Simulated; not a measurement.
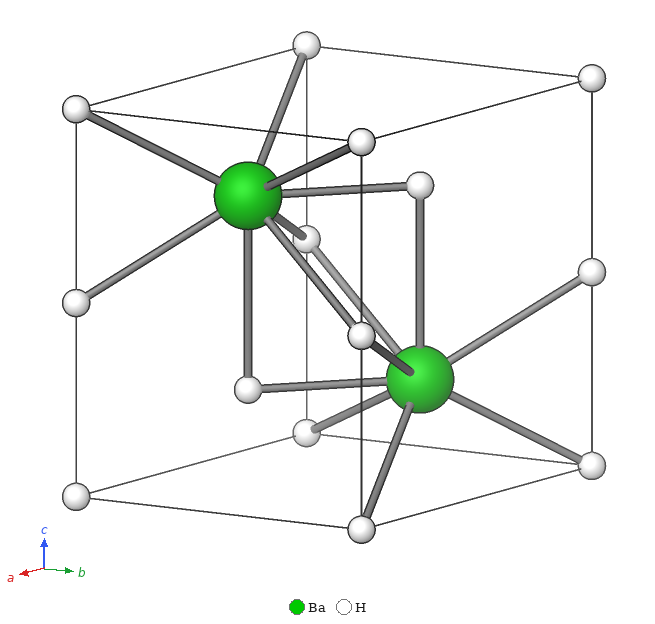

The figure gives a ball-and-stick picture of the atoms, viewed from a general direction. One conventional unit cell is outlined, and atoms on its boundary appear in each equivalent place.

BaH2, space group P6_3/mmc (No. 194), a = 4.44 Å, b = 4.44 Å, c = 6.00 Å, α = 90.00°, β = 90.00°, γ = 120.00°.

Calculation details: Hartree-Fock, plane waves, PAW; plane waves up to 420 eV, a 6×6×4 k-point grid, no spin polarisation.

Question: What is the electronic character?

Answer: An insulator at this level, with a gap of 9.18 eV, indirect; the smallest direct gap is 10.37 eV.

Question: State the hydrostatic pressure.

Answer: The computed pressure is 5.0 GPa (compressed: it would expand).

Starting structure: a structure listed in the Materials Project. Earlier steps of the study may have refined or changed the cell and positions. A calculation with the program used it as input.

At this level of theory the cell isn't at rest (compressed, at 5 GPa), so its distances can differ from those at equilibrium, the more so the softer the solid.

Timing: the run behind this (6 atoms in its input) took 6.3 min of wall time on 4 threads of Intel Xeon at 2.5 GHz (Skylake/Cascade Lake), with a peak memory of 2.2 GiB. The host was shared, so the time is rough. The program was a development build.
